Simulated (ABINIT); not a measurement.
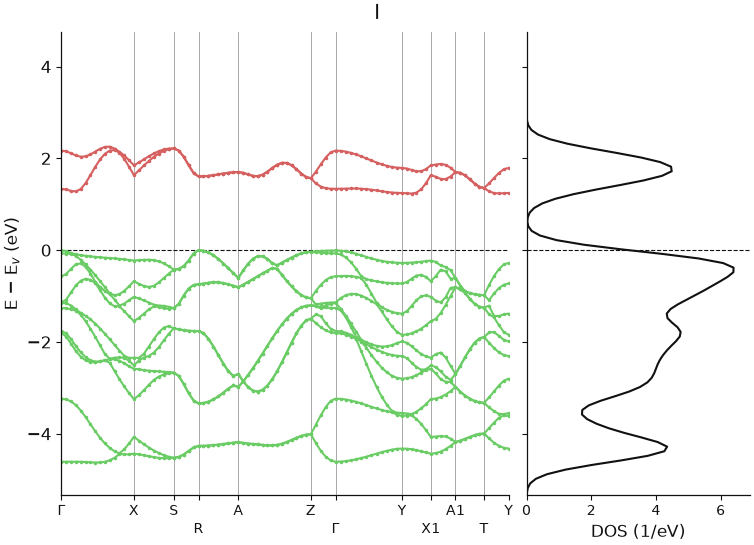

Band structure and density of states. Energies are counted from the top of the valence band. The path runs straight from each named point to the next. The DOS curve is built from the levels of the k mesh with Gaussians 0.55 eV wide, which also blur the band edges; ripples of that width can come from the mesh.

The material is I, space group Cmce, 4 atoms in the primitive cell; a = 4.35 Å, b = 4.35 Å, c = 9.79 Å, α = 90.00°, β = 90.00°, γ = 66.76°.

Computed with ABINIT: PBEsol, JTH PAW PBE v2.0, no spin polarisation, no spin-orbit coupling, 7×7×3 k mesh, 408 eV cutoff, Fermi-Dirac smearing of 0.05 eV.

Is there a gap? Give its size, its kind and where the band edges lie.

The bands leave a gap. The gap along this path is 1.23 eV and indirect, from the valence-band top at R to the conduction-band bottom between Y and X1; the smallest direct gap is 1.34 eV, at Γ. At Y the lowest conduction band lies only 0.01 eV higher. At Γ the top valence band lies only 0.01 eV lower.

How many bands meet at the valence-band top?

Two bands meet at the valence-band top at R: it is doubly degenerate (spin aside).

What are the direct gaps at S, Γ and T?

The direct gaps are 2.64 eV at S, 1.34 eV at Γ and 2.33 eV at T.

Where is the tallest peak of the filled states in the window?

Within the window shown, the tallest peak of the filled states lies 0.4 eV under the valence-band top, at about 6.4 states per eV and cell.

How much do the top valence band and the lowest conduction band disperse along the path?

The top valence band spans 1.0 eV and the lowest conduction band 1.0 eV.

The PAW data sets were made with another functional. Spin-orbit coupling is left out, which matters for I. LDA, GGA and most meta-GGA functionals understate gaps. In reduced coordinates of the cell that was run, X is (0.359, −0.359, 0), S is (0, −0.5, 0), R is (0, −0.5, −0.5), A is (0.359, −0.359, −0.5), Z is (0, 0, −0.5), Y is (−0.5, −0.5, 0), X1 is (−0.359, −0.641, 0), A1 is (−0.359, −0.641, −0.5) and T is (−0.5, −0.5, −0.5).

Time and hardware: the PBEsol band structure behind this (4 atoms in its input) took 2.8 min of wall time on one thread of Arm Neoverse V1. The command was `abinit run.abi > log 2>&1`. The host was shared with other jobs, which can slow a run.
